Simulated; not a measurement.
# BeTe (F-43m) in the unnamed code: a series of runs

One crystal, BeTe, is run at these levels: HSE06; tasks: single point, equation of state.

Program: the unnamed code. These are calculated values, not measurements. Logs are shortened: lines on timing, memory, paths and dates and some standing lists are left out, and cuts for length are marked.

### 1 Starting point

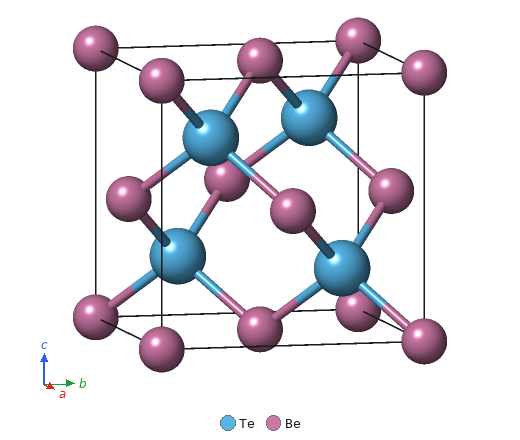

The structure, seen slightly off an axis (tellurium blue, beryllium pink).

### 2 Single point, HSE06, 19.98 Å³/atom (volume scaled by 0.94)

The input, input:

```
crystal:
  lattice:
    - [0.0, 2.7134535211, 2.7134535211]
    - [2.7134535211, 0.0, 2.7134535211]
    - [2.7134535211, 2.7134535211, 0.0]
  atoms:
    - { symbol: Te, position: [0.75, 0.75, 0.75] }
    - { symbol: Be, position: [0.0, 0.0, 0.0] }
hamiltonian:
  xc: hse06
  pseudopotentials: { kind: paw }
kpoints:
  mp_grid: { grid: [6, 6, 6] }
scf:
  occupations: { method: fermi_dirac, width: 0.05 }
output:
  forces: true
  stress: true
  eigenvalues: true
```

Potentials or basis: unnamed-code PAW.

Standard output:

```text
Warning: output.stress: scf.convergence.dr2_threshold = 1e-7 eV (the SCF's general default) is looser than the 2e-10 eV advised for a printed stress (1e-10 eV for each atom of the cell: 2). What an SCF threshold leaves in a stress goes as its square root, and in the free energy as the threshold itself, and one threshold admits the most on a small cell: of the crystals measured, under no hybrid functional and no lock of the moments, on runs that ended without the residual-converged pass, on stresses that held no estimate of that error, the worst erred by over 100 MPa in a component at 1e-7 eV an atom and by under 5 at 1e-10. Set scf.convergence.dr2_threshold to 2e-10 eV or tighter. The threshold is an SCF's pass mark: one that does not reach it within its budget of iterations ends unconverged, or closes short of it on a stop that the run arms, and scf.convergence.dr2_threshold's page says what that costs each kind of run
Warning: output.stress: scf.exx.energy_threshold = 1e-6 eV is looser than the 2e-8 eV advised for a stress under a hybrid functional (1e-8 eV for each atom of the cell: 2). Every SCF of the exchange loop can meet its threshold on dr2 while the loop round them stops early: no threshold on dr2 bounds what that leaves in the stress. Set scf.exx.energy_threshold to 2e-8 eV or tighter. The threshold is the loop's pass mark: a loop that does not reach it within its budget of cycles ends unconverged, and scf.exx.energy_threshold's page has the law
GPUs: using 1 of 1 available (devices: 1).
Engine: dft, x86_64-unknown-linux-gnu
Pseudopotentials: kind: paw
Pseudopotential: Te, paw, valence charge 16, recommended cutoff 420 eV (normal), Te.paw
Pseudopotential: Be, paw, valence charge 2, recommended cutoff 420 eV (normal), Be.paw
Functional definition: HSE06
  parameter a = 0.25
  parameter omega = 0.11/bohr
  exchange = pbe_x - a*pbe_x_sr(omega) + a*exact_x_sr(omega)
  correlation = pbe_c
device memory: the entry about to start is reckoned to put 0.4 GiB on a device that reports 37.6 GiB free (of which the cap on the GPU budget leaves the run 18.0 GiB)
GPU FFT provider: cuFFT
GPU libraries: cuBLAS 13.8.2, cuFFT 12.4.0, cuSOLVER 12.3.4
Crystal: 2 atoms, lattice volume = 39.957 Å³
Basis set: ecut = 420 eV, 749 PW (Γ), exchange–correlation on 54×54×54 points (8 copies of the dense FFT grid, shifted against one another)
Bands: 13, of which v1, the nominal top of the filled ones, is band 9 counted from 1 (8 counted from 0)
Symmetry: 24 space group operations
Space group: F-43m (ITA 216), of the structure as read, at distance tolerance 3.4e-5 Å
k-points: 16 of 216 (time reversal used)
Non-local potential: Te, projectors of the file, l = 0: 2, l = 1: 2, l = 2: 2, l = 3: 2
Non-local potential: Be, projectors of the file, l = 0: 2, l = 1: 2, l = 2: 1
PAW form: soft (Blöchl's): semilocal exchange-correlation on the pseudo side does not see the compensation charge
PAW frozen core: Te, regenerated for the run's functional, and the local potential with it (the file was generated under x = pbe(κ = 0.804, μ = 0.2195149727645171), c = pbe(β = 0.06672455060314922))
PAW frozen core: Be, regenerated for the run's functional, and the local potential with it (the file was generated under x = pbe(κ = 0.804, μ = 0.2195149727645171), c = pbe(β = 0.06672455060314922))
PAW one-centre angular grid: Te, 590 points (default); XC on 64 Gauss nodes
PAW one-centre angular grid: Be, 110 points (default); XC on 64 Gauss nodes
Initial density: superposition of atomic densities (neutral atoms: chi_scale 0, normalization atom), corrected by the library's trained network
Initial wavefunctions: pseudopotential atomic-orbital guess
GPU buffer pool allocated for 19683 grid points (all kernels)
GPU transforms: local potential and band sums: pruned to the plane-wave sphere, on 25×25×25
Functional: x = pbe(κ = 0.804, μ = 0.2195149727645171), c = pbe(β = 0.06672455060314922), warm-up for x = pbe(κ = 0.804, μ = 0.2195149727645171) + 0.25 (exact − pbe) at short range (hse, ω = 0.20786987370883472 Å⁻¹), c = pbe(β = 0.06672455060314922); HSE06 as pw.x's `hse` composes it (authors' and Libxc's form: `xc: wpbeh`)
SCF iter   1: F=—  HF=-7073.292916 eV  |F-HF|=—  |Δ(HF+E_count)|=         —  Δρ=4.44e-4  dr2=4.33e-5  ethr=1.77e-3  ⟨swp⟩=2.0  Hψ=1443  notcnv=0
preconditioner: auto → none  [insulator: Δε(μ)=1.693 eV  Ē_g=10.903 eV  σ=0.050 eV  W_gap=1.00  n_scr=14 (ndim 8)  ℏωp=16.6 eV  f_vac=0.005  D(μ)=0.00/eV (n_scr^D=0)]
SCF iter   2: F=-7073.293089 eV  HF=-7073.293051 eV  |F-HF|=3.85e-5  |Δ(HF+E_count)|=   1.34e-4  Δρ=2.25e-4  dr2=7.64e-6  ethr=2.41e-7  ⟨swp⟩=4.1  Hψ=594  notcnv=0
SCF 1 stopped early in 2 iterations: F = -7073.293089 eV  dr2 = 7.64e-6
device memory: the entry about to start is reckoned to put 1.0 GiB on a device that reports 37.6 GiB free (of which the cap on the GPU budget leaves the run 18.0 GiB)
GPU FFT provider: cuFFT
GPU libraries: cuBLAS 13.8.2, cuFFT 12.4.0, cuSOLVER 12.3.4
Initial density: handed on by an earlier stage of this run
Initial wavefunctions: those handed on with the density
GPU buffer pool allocated for 19683 grid points (all kernels)
GPU transforms: local potential and band sums: pruned to the plane-wave sphere, on 25×25×25
Functional: x = pbe(κ = 0.804, μ = 0.2195149727645171) + 0.25 (exact − pbe) at short range (hse, ω = 0.20786987370883472 Å⁻¹), c = pbe(β = 0.06672455060314922); HSE06 as pw.x's `hse` composes it (authors' and Libxc's form: `xc: wpbeh`)
Exchange kernel: α = 0.2500, screened, ω = 0.2079 Å⁻¹, Wigner–Seitz truncation, v(0) = 1046.3969 eV·Å³, q-mesh 6×6×6, nearest image of the exchange supercell L = 23.02 Å, pair-density grid 15×15×15, without the augmentation charges, whose exchange is taken in its separable form by FFT convolution over the k-point mesh (sized by the pseudopotential files, 24×24×24 at the most), smooth part of the exact exchange by density-matrix convolution in up to 2.57 GiB of GPU memory as planned if the GPU has room (build and FFT work areas not counted)
Frozen-core exchange: fock
SCF iter   1: F=—  HF=-7078.069019 eV  |F-HF|=—  |Δ(HF+E_count)|=         —  Δρ=3.16e-3  dr2=3.90e-3  ethr=4.25e-7  ⟨swp⟩=8.9  Hψ=1090  notcnv=0
preconditioner: auto → none  [insulator: Δε(μ)=2.327 eV  Ē_g=12.335 eV  σ=0.050 eV  W_gap=1.00  n_scr=14 (ndim 8)  ℏωp=16.6 eV  f_vac=0.005  D(μ)=0.00/eV (n_scr^D=0)]
SCF iter   2: F=—  HF=-7078.067592 eV  |F-HF|=—  |Δ(HF+E_count)|=   1.43e-3  Δρ=1.31e-3  dr2=4.35e-4  ethr=4.25e-7  ⟨swp⟩=4.0  Hψ=642  notcnv=0
SCF iter   3: F=—  HF=-7078.069438 eV  |F-HF|=—  |Δ(HF+E_count)|=   1.85e-3  Δρ=7.23e-4  dr2=1.00e-4  ethr=4.25e-7  ⟨swp⟩=4.1  Hψ=598  notcnv=0
SCF iter   4: F=—  HF=-7078.069416 eV  |F-HF|=—  |Δ(HF+E_count)|=   2.23e-5  Δρ=2.25e-4  dr2=1.14e-5  ethr=4.25e-7  ⟨swp⟩=2.0  Hψ=352  notcnv=0
iter 5 solved again at ethr=5.55e-10 eV; its pass at ethr=4.72e-8 eV (dr2=1.00e-7 eV) is discarded
SCF iter   5: F=-7078.069416 eV  HF=-7078.069416 eV  |F-HF|=6.00e-8  |Δ(HF+E_count)|=   2.52e-7  Δρ=1.84e-5  dr2=1.78e-6  ethr=5.55e-10  ⟨swp⟩=4.2  Hψ=1028  notcnv=0  defer=2
SCF 2 stopped early in 5 iterations: F = -7078.069416 eV  dr2 = 1.78e-6
hybrid outer 1: dexx = +2.204e-3 eV, tail = 4.78e-5 eV
GPU FFT provider: cuFFT
GPU libraries: cuBLAS 13.8.2, cuFFT 12.4.0, cuSOLVER 12.3.4
GPU buffer pool allocated for 19683 grid points (all kernels)
GPU transforms: local potential and band sums: pruned to the plane-wave sphere, on 25×25×25
Exchange kernel: α = 0.2500, screened, ω = 0.2079 Å⁻¹, Wigner–Seitz truncation, v(0) = 1046.3969 eV·Å³, q-mesh 6×6×6, nearest image of the exchange supercell L = 23.02 Å, pair-density grid 15×15×15, without the augmentation charges, whose exchange is taken in its separable form by FFT convolution over the k-point mesh (sized by the pseudopotential files, 24×24×24 at the most), smooth part of the exact exchange by density-matrix convolution in up to 2.57 GiB of GPU memory as planned if the GPU has room (build and FFT work areas not counted)
Frozen-core exchange: fock
SCF iter   1: F=—  HF=-7078.069547 eV  |F-HF|=—  |Δ(HF+E_count)|=         —  Δρ=4.68e-5  dr2=1.36e-6  ethr=1.33e-6  ⟨swp⟩=3.4  Hψ=449  notcnv=0
preconditioner: auto → none  [insulator: Δε(μ)=2.351 eV  Ē_g=12.332 eV  σ=0.050 eV  W_gap=1.00  n_scr=14 (ndim 8)  ℏωp=16.6 eV  f_vac=0.005  D(μ)=0.00/eV (n_scr^D=0)]
SCF iter   2: F=—  HF=-7078.069547 eV  |F-HF|=—  |Δ(HF+E_count)|=  2.36e-11  Δρ=2.45e-5  dr2=2.34e-7  ethr=6.23e-9  ⟨swp⟩=3.8  Hψ=522  notcnv=0
SCF iter   3: F=—  HF=-7078.069547 eV  |F-HF|=—  |Δ(HF+E_count)|=   4.48e-7  Δρ=1.68e-5  dr2=8.97e-8  ethr=9.47e-10  ⟨swp⟩=3.8  Hψ=473  notcnv=0  defer=1
SCF iter   4: F=—  HF=-7078.069547 eV  |F-HF|=—  |Δ(HF+E_count)|=   3.06e-8  Δρ=8.72e-6  dr2=1.91e-8  ethr=4.73e-10  ⟨swp⟩=2.7  Hψ=377  notcnv=0
SCF iter   5: F=-7078.069547 eV  HF=-7078.069547 eV  |F-HF|=3.70e-10  |Δ(HF+E_count)|=   1.40e-9  Δρ=1.13e-6  dr2=1.41e-9  ethr=8.13e-11  ⟨swp⟩=3.1  Hψ=486  notcnv=0
SCF 3 converged in 5 iterations: F = -7078.069547 eV  dr2 = 1.41e-9
  Residual-converged pass: ⟨swp⟩=3.0  Hψ=418  notcnv=0  max |occ|·‖R‖ = 2.3e-6 eV (tolerance 2.4e-6 eV)  dr2=1.43e-9  dr2_onsite=1.27e-10  max |Δocc| = 3.2e-19
hybrid outer 2: dexx = +5.904e-7 eV, tail = 1.17e-8 eV, Δε = 2.92e-3 eV (about 9.69e-5 eV left of the loop's levels)
hybrid SCF converged: 2 outer / 10 inner (+2 warm-up), last move |dexx| = 5.90e-7 eV, tail = 1.17e-8 eV
Stability not checked: this state was not tested for a lower state beside it, because the functional holds exact exchange (a hybrid, or Hartree-Fock), whose exchange loop this test does not read (fock_operator; see scf.lower_state_search)
Free energy (F): -7078.069547 eV
Frozen-core exchange: fock
Harris-Foulkes:  -7078.069547 eV  (|F-HF|=3.70e-10)
Internal energy: -7078.069547 eV  (E = F + TS)
E sigma→0 (E₀):  -7078.069547 eV
Fermi energy:    9.734971 eV
--- Per-component energies (eV) ---
  E_band       = -280.635473
  E_kinetic    = 202.776564
  E_local      = -1272.505799  (includes V_loc(G=0)·N_el)
  E_nonlocal   = -306.196110
  E_hartree    = 820.223806
  E_xc         = -117.145793
  E_vxc        = -101.819622  (∫ρ·V_xc dr)
  E_exx        = -48.253824  (= α·E_x^exact, valence–valence)
  E_paw        = -4707.188555  (= ΣΔE_a)
  E_vpaw       = -346.830463  (= ΣTr[D̂ρ^β])
  E_aug_tail   = -0.000207  (compensation charges beyond the density's cutoff)
  E_ewald      = -1649.590351
  E_core_change = -0.189276  (= ΣΔE_core)
  E_smearing   = -0.000000  (= −TS)
  E_closure    = -0.000001  (closes the sum)
  Σ components = -7078.069547   (vs F -7078.069547, Δ=-9.09e-13)
--- Forces (eV/Å), atoms counted from 1 ---
  atom   1  Te    -0.00000000     0.00000000    -0.00000000
  atom   2  Be    -0.00000000     0.00000000     0.00000000
  max |Σ_I F_I| component: 3.52e-16 eV/Å
--- Stress (GPa, compression-positive) ---
        8.371680      -0.000000      -0.000000
       -0.000000       8.371680       0.000000
       -0.000000       0.000000       8.371680
  P = ⅓ Tr σ = 8.3717 GPa (83.717 kbar)
--- Band table (eV; the first three rows and the last of 16) ---
  k-point 0: bands = ["-30.2708", "-30.2708", "-30.2708", "-30.2469", "-30.2469", "-5.7931", "8.5597", "8.5597", "8.5597", "12.9125", "12.9125", "12.9125", "14.2492"]
  k-point 1: bands = ["-30.2699", "-30.2694", "-30.2694", "-30.2468", "-30.2468", "-5.4543", "6.1774", "8.0752", "8.0752", "13.0837", "13.5829", "13.5829", "16.1266"]
  k-point 2: bands = ["-30.2679", "-30.2668", "-30.2668", "-30.2458", "-30.2458", "-4.5774", "3.0756", "7.3893", "7.3893", "12.8832", "14.0582", "14.0582", "17.4932"]
  k-point 15: bands = ["-30.2697", "-30.2623", "-30.2587", "-30.2490", "-30.2434", "-3.2011", "2.6519", "4.2765", "4.6399", "12.9959", "13.6174", "17.4108", "17.7602"]
```

Wall time 18 s (1 × NVIDIA H100 80GB HBM3 with 2 threads of AMD EPYC 7R13 (Zen 3), shared host); peak memory 1.8 GiB.

Results:

| Property | Result |
| --- | --- |
| Free energy | -7078.0695 eV |
| Pressure | 8.4 GPa |
| Band gap on the k mesh | 2.35 eV, indirect (least direct gap 4.35 eV) |

Caveat: spin-orbit coupling is left out, which moves the levels of the heavy elements; the PAW data sets come from PBE, with cores solved anew for the run's functional, which leaves a small shift of forces and pressure; the thresholds are loose for stress.

### 3 Single point, HSE06, 20.40 Å³/atom (volume scaled by 0.96)

Changes to input since step 2:

```diff
@@ -2,5 +2,5 @@
   lattice:
-    - [0.0, 2.7134535211, 2.7134535211]
-    - [2.7134535211, 0.0, 2.7134535211]
-    - [2.7134535211, 2.7134535211, 0.0]
+    - [0.0, 2.7325629784, 2.7325629784]
+    - [2.7325629784, 0.0, 2.7325629784]
+    - [2.7325629784, 2.7325629784, 0.0]
   atoms:
```

Potentials or basis: unnamed-code PAW.

Run time: 19 s. Hardware: 1 × NVIDIA H100 80GB HBM3 with 2 threads of AMD EPYC 7R13 (Zen 3), shared host; peak memory 1.9 GiB.

Results (log left out):

* Free energy: -7078.1090 eV
* Pressure: 6.5 GPa
* Band gap on the k mesh: 2.41 eV, indirect (least direct gap 4.38 eV)

Caveat: spin-orbit coupling is left out, which moves the levels of the heavy elements; the PAW data sets come from PBE, with cores solved anew for the run's functional, which leaves a small shift of forces and pressure; the thresholds are loose for stress.

### 4 Single point, HSE06, 20.83 Å³/atom (volume scaled by 0.98)

Changes to input since step 3:

```diff
@@ -2,5 +2,5 @@
   lattice:
-    - [0.0, 2.7325629784, 2.7325629784]
-    - [2.7325629784, 0.0, 2.7325629784]
-    - [2.7325629784, 2.7325629784, 0.0]
+    - [0.0, 2.7514088358, 2.7514088358]
+    - [2.7514088358, 0.0, 2.7514088358]
+    - [2.7514088358, 2.7514088358, 0.0]
   atoms:
```

It took 18 s on 1 × NVIDIA H100 80GB HBM3 with 2 threads of AMD EPYC 7R13 (Zen 3), shared host; peak memory 1.9 GiB.

The run converged. Its results:

```
Free energy            : -7078.1389 eV
Pressure               : 4.8 GPa
Band gap on the k mesh : 2.47 eV, indirect (least direct gap 4.40 eV)
```

Caveat: spin-orbit coupling is left out, which moves the levels of the heavy elements; the PAW data sets come from PBE, with cores solved anew for the run's functional, which leaves a small shift of forces and pressure; the thresholds are loose for stress.

### 5 Single point, HSE06, 21.25 Å³/atom

Changes to input since step 4:

```diff
@@ -2,5 +2,5 @@
   lattice:
-    - [0.0, 2.7514088358, 2.7514088358]
-    - [2.7514088358, 0.0, 2.7514088358]
-    - [2.7514088358, 2.7514088358, 0.0]
+    - [0.0, 2.77, 2.77]
+    - [2.77, 0.0, 2.77]
+    - [2.77, 2.77, 0.0]
   atoms:
```

Run time: 16 s. Hardware: 1 × NVIDIA H100 80GB HBM3 with 2 threads of AMD EPYC 7R13 (Zen 3), shared host; peak memory 1.9 GiB.

Results (log left out):

```
Free energy            : -7078.1603 eV
Pressure               : 3.3 GPa
Band gap on the k mesh : 2.53 eV, indirect (least direct gap 4.42 eV)
```

Caveat: spin-orbit coupling is left out, which moves the levels of the heavy elements; the PAW data sets come from PBE, with cores solved anew for the run's functional, which leaves a small shift of forces and pressure; the thresholds are loose for stress.

### 6 Single point, HSE06, 21.68 Å³/atom (volume scaled by 1.02)

Changes to input since step 5:

```diff
@@ -2,5 +2,5 @@
   lattice:
-    - [0.0, 2.77, 2.77]
-    - [2.77, 0.0, 2.77]
-    - [2.77, 2.77, 0.0]
+    - [0.0, 2.7883449055, 2.7883449055]
+    - [2.7883449055, 0.0, 2.7883449055]
+    - [2.7883449055, 2.7883449055, 0.0]
   atoms:
```

Potentials or basis: unnamed-code PAW.

Run time: 15 s. Hardware: 1 × NVIDIA H100 80GB HBM3 with 2 threads of AMD EPYC 7R13 (Zen 3), shared host; peak memory 1.9 GiB.

Results (log left out):

```
Free energy            : -7078.1740 eV
Pressure               : 1.9 GPa
Band gap on the k mesh : 2.58 eV, indirect (least direct gap 4.44 eV)
```

Caveat: spin-orbit coupling is left out, which moves the levels of the heavy elements; the PAW data sets come from PBE, with cores solved anew for the run's functional, which leaves a small shift of forces and pressure; the thresholds are loose for stress.

### 7 Single point, HSE06, 22.10 Å³/atom (volume scaled by 1.04)

Changes to input since step 6:

```diff
@@ -2,5 +2,5 @@
   lattice:
-    - [0.0, 2.7883449055, 2.7883449055]
-    - [2.7883449055, 0.0, 2.7883449055]
-    - [2.7883449055, 2.7883449055, 0.0]
+    - [0.0, 2.8064515486, 2.8064515486]
+    - [2.8064515486, 0.0, 2.8064515486]
+    - [2.8064515486, 2.8064515486, 0.0]
   atoms:
```

Wall time 18 s (1 × NVIDIA H100 80GB HBM3 with 2 threads of AMD EPYC 7R13 (Zen 3), shared host); peak memory 1.9 GiB.

The run converged. Its results:

```yaml
Free_energy: -7078.1805 eV
Pressure: 0.6 GPa
Band_gap_on_the_k_mesh: 2.63 eV, indirect (least direct gap 4.46 eV)
```

Caveat: spin-orbit coupling is left out, which moves the levels of the heavy elements; the PAW data sets come from PBE, with cores solved anew for the run's functional, which leaves a small shift of forces and pressure; the thresholds are loose for stress.

### 8 Single point, HSE06, 22.53 Å³/atom (volume scaled by 1.06)

Changes to input since step 7:

```diff
@@ -2,5 +2,5 @@
   lattice:
-    - [0.0, 2.8064515486, 2.8064515486]
-    - [2.8064515486, 0.0, 2.8064515486]
-    - [2.8064515486, 2.8064515486, 0.0]
+    - [0.0, 2.8243275181, 2.8243275181]
+    - [2.8243275181, 0.0, 2.8243275181]
+    - [2.8243275181, 2.8243275181, 0.0]
   atoms:
```

It took 14 s on 1 × NVIDIA H100 80GB HBM3 with 2 threads of AMD EPYC 7R13 (Zen 3), shared host; peak memory 1.9 GiB.

It converged, with:

```
Free energy            : -7078.1806 eV
Pressure               : -0.6 GPa
Band gap on the k mesh : 2.68 eV, indirect (least direct gap 4.48 eV)
```

Caveat: spin-orbit coupling is left out, which moves the levels of the heavy elements; the PAW data sets come from PBE, with cores solved anew for the run's functional, which leaves a small shift of forces and pressure; the thresholds are loose for stress.

### 9 Equation of state, HSE06

Potentials or basis: unnamed-code PAW.

This step only gathers the single runs of the series.

What came out:

- Equilibrium volume: 22.32 Å³/atom
- Bulk modulus: 61 GPa
- Pressure derivative of the bulk modulus: 3.9

Energy against volume, from the lowest point:
```csv
volume (Å³/atom),energy (meV/atom)
19.979,55.51
20.404,35.80
20.829,20.82
21.254,10.11
21.679,3.30
22.104,0.04
22.529,0.00
```

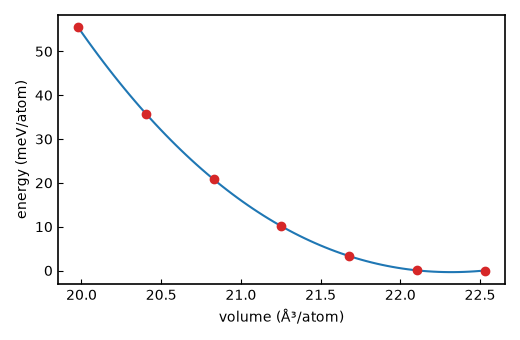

E(V) and its fit.

Caveat: the PAW data sets were made with another functional, which shifts forces and pressure a little.
